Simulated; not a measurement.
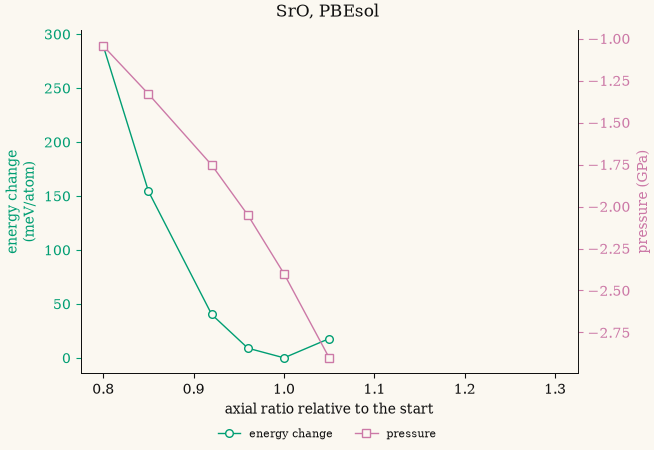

The figure shows the energy change and pressure against relative axial ratio for SrO, space group P6_3/mmc (No. 194).

Structure:
```
CELL_PARAMETERS angstrom
3.55329 0.00000 0.00000
-1.77664 3.07724 0.00000
0.00000 0.00000 6.21730
ATOMIC_POSITIONS crystal
Sr 0.33333 0.66667 0.25000
Sr 0.66667 0.33333 0.75000
O 0.00000 0.00000 0.00000
O 0.00000 0.00000 0.50000
```

Calculation: deformation of a crystal at fixed volume, lengths along the axis scaled against those across it, fractional coordinates fixed, by plane-wave density functional theory with PAW datasets, free energies less that of the undisturbed cell, pressure positive in compression; scalar-relativistic. Level: PBEsol, no spin polarisation.

```json
{"setting": "wave cutoff", "value": "420 eV"}
{"setting": "k mesh", "value": "9×9×4"}
{"setting": "occupations", "value": "Gaussian"}
{"setting": "smearing width", "value": "0.05 eV"}
{"setting": "k shift", "value": "(0, 0, 0) (mesh steps)"}
{"setting": "start", "value": "as given"}
{"setting": "path", "value": "axial"}
{"setting": "axis direction", "value": "(0, 0, 1) (Cartesian unit vector)"}
```

The points at relative axial ratio 1.10, 1.20 and 1.30 are left out of the plot. What values does the calculation give there?

| axial ratio relative to the start | energy change (meV/atom) | pressure (GPa) |
| --- | --- | --- |
| 1.10 | 66 | −3.455 |
| 1.20 | 243 | −4.582 |
| 1.30 | 518 | −5.500 |

Keep in mind: odd k mesh can miss points on the zone edge; reference crystal is not relaxed; the atomic fractions, and in a volume scan the shape, are frozen while scaling, which makes layered, chain and framework solids too stiff.

Run times: 9 of the runs behind this (PBEsol single point; inputs of 4 atoms) needed 2.3 to 3.6 s of wall time each (median 3.1 s), on one thread (processor not recorded). Launch command: `dft run input.yaml --threads 1 --pin off --max-ram 1228MiB --backend cpu --events-out ev --progress --plain --runs-dir out`. The program was a development build.
